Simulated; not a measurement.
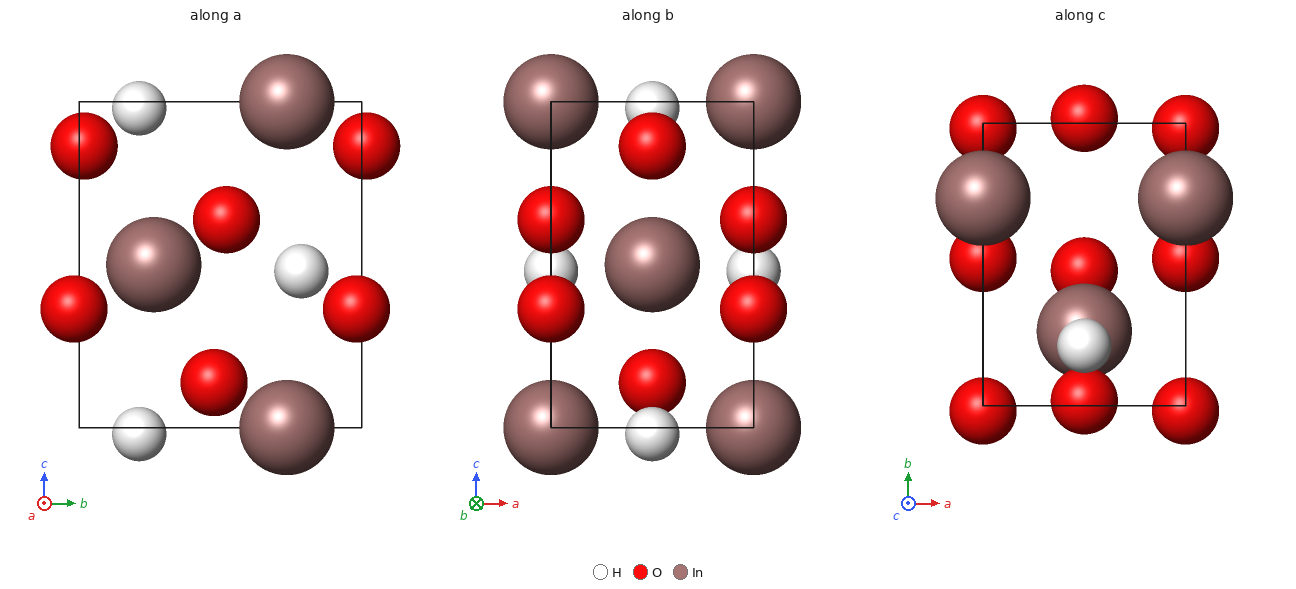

Crystal structure, spheres-only style, seen along the a axis, along the b axis and along the c axis. The lines enclose the conventional unit cell; boundary atoms appear with their images.

**Count the atoms and give the formula.**

InHO2. The cell holds 2 In, 2 H, 4 O, counting shared atoms by their share.

**State the lattice type.**

Primitive orthorhombic.

**What space-group symmetry does the structure have?**

Pmn2_1 (No. 31), with H on 2a, O on 2a, O on 2a and In on 2a.

The structure is a structure as deposited in the Crystallography Open Database, scaled to 102.7 % of the listed volume; no relaxation was done. The program was used for an electronic-structure calculation on it.

At this level of theory the cell isn't at rest (force components up to 1.0 eV/Å), so its distances can differ from those at equilibrium, the more so the softer the solid.

The run behind this (8 atoms in its input) took 93 s of wall time on one thread (processor not recorded). The program was a development build.
